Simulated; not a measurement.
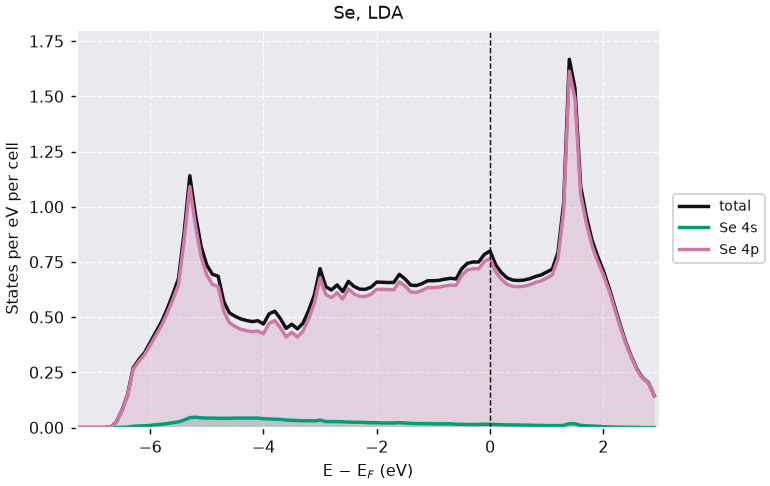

Density of states. Energies are counted from the Fermi level. The partial curves are projected on Löwdin-orthogonalised atomic shells.

The input:

```
crystal:
  lattice:
    - [-1.7034486149, 1.7034486149, 1.7034486149]
    - [1.7034486149, -1.7034486149, 1.7034486149]
    - [1.7034486149, 1.7034486149, -1.7034486149]
  atoms:
    - { symbol: Se, position: [0.0, 0.0, 0.0] }
basis:
  ecutwfc: 420
kpoints:
  mp_grid: { grid: [10, 10, 10] }
hamiltonian:
  xc: lda
scf:
  occupations: { method: gaussian, width: 0.1 }
  convergence: { dr2_threshold: "1e-3 eV" }
  max_iter: 80
output:
  forces: true
  stress: true
  eigenvalues: true
  dos: { projected: true }
```

Launched with:
```bash
dft run input.yaml --threads 1 --pin off --max-ram 1331MiB --backend cpu --events-out ev --progress --plain --runs-dir out
```

Metal or insulator, and how many states lie at the Fermi level?

Answer. It is a metal. The density of states at the Fermi level is about 0.75 per eV and cell (mean within 0.25 eV).

What carries the states at the Fermi level?

Answer. By projected weight, the states within 0.3 eV of the Fermi level are Se 4p almost alone.

Where is the tallest peak in the window, and which states make it?

Answer. The tallest peak in the window is at 1.4 eV; by projected weight it is Se 4p almost alone.

The k mesh is coarse for this system.

The LDA single point behind this took 2 s of wall time on one thread (processor not recorded). The program was a development build.
